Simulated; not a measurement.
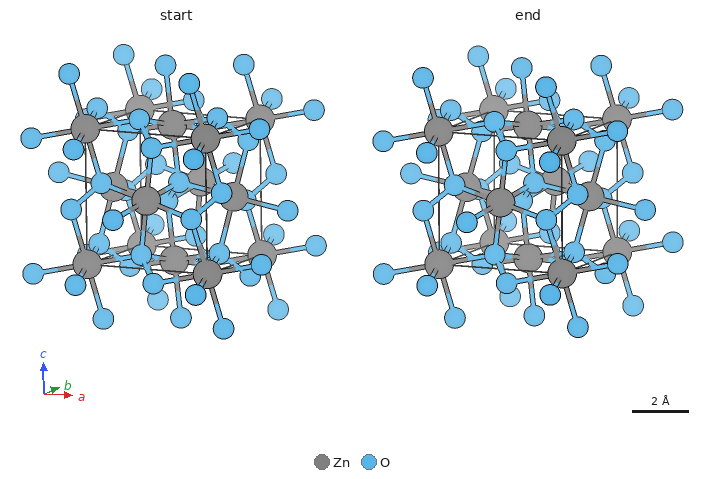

The structure of a crystal of ZnO₂ (set up in P1) before (left) and after (right) a relaxation, at one scale.

Style: ball-and-stick. Shown: the cell of the calculation, reduced to other axes, slightly off an axis. Lengths and directions refer to the drawn axes.

Case: cell sheared at random, sigma 0.06, atoms nudged by 0.01 Å; relaxed back.

Theory: DFT r2SCAN, scalar-relativistic, plane waves, PAW. (plane-wave cutoff 500 eV; k-point mesh 6 × 6 × 6; occupations gaussian; smearing width 0.05 eV; no spin polarisation; cell and atoms relaxed; force threshold 0.01 eV/Å; at most 80 steps)

### Describe what moved and what it gained.

After 4 accepted moves (5 points after the start) the energy has fallen by 0.129 eV per cell of the calculation. The largest force component goes from 0.54 to 0.00055 eV/Å. The pressure goes from 0.39 to 0.01 GPa. The SCF was repeated once at an unchanged geometry on a basis and grid sized afresh for the cell, which shifted the energy by 0.2 meV per cell of the calculation at most. The atom that moves furthest relative to the cell is a Zn atom (0.031 Å along [1 −3 −2]). By element the largest moves are Zn 0.031 Å, O 0.022 Å. The drawn cell changes as follows: a 4.770 → 4.873 Å (+2.1 %), b 4.859 → 4.873 Å (+0.3 %), c 4.990 → 4.872 Å (−2.4 %), α 92.0° → 90.0°, β 90.6° → 90.0°, γ 90.5° → 90.0°; the volume changes by +0.1 %. Among the contacts that change: O–Zn 2.171 → 2.098 Å, O–Zn 2.040 → 2.098 Å, O–Zn 2.134 → 2.098 Å, O–Zn 2.069 → 2.098 Å. Among the angles between lasting bonds that change: Zn–O–O 111.7° → 108.5°, O–Zn–O 84.7° → 87.6°, Zn–O–O 111.1° → 108.5°. The space group (tolerance 0.01 Å) goes from P1 (No. 1) to Pa-3 (No. 205).

The r2SCAN cell relaxation behind this (12 atoms in its input) took 5 min of wall time on 2 threads of virtual AMD Turin (Zen 5), with a peak memory of 1.1 GiB. The command was `dft run input.yaml --threads 2 --pin off --max-ram 5120MiB --backend cpu --events-out ev --progress --plain --runs-dir out`. The host was shared, and the program was a development build.
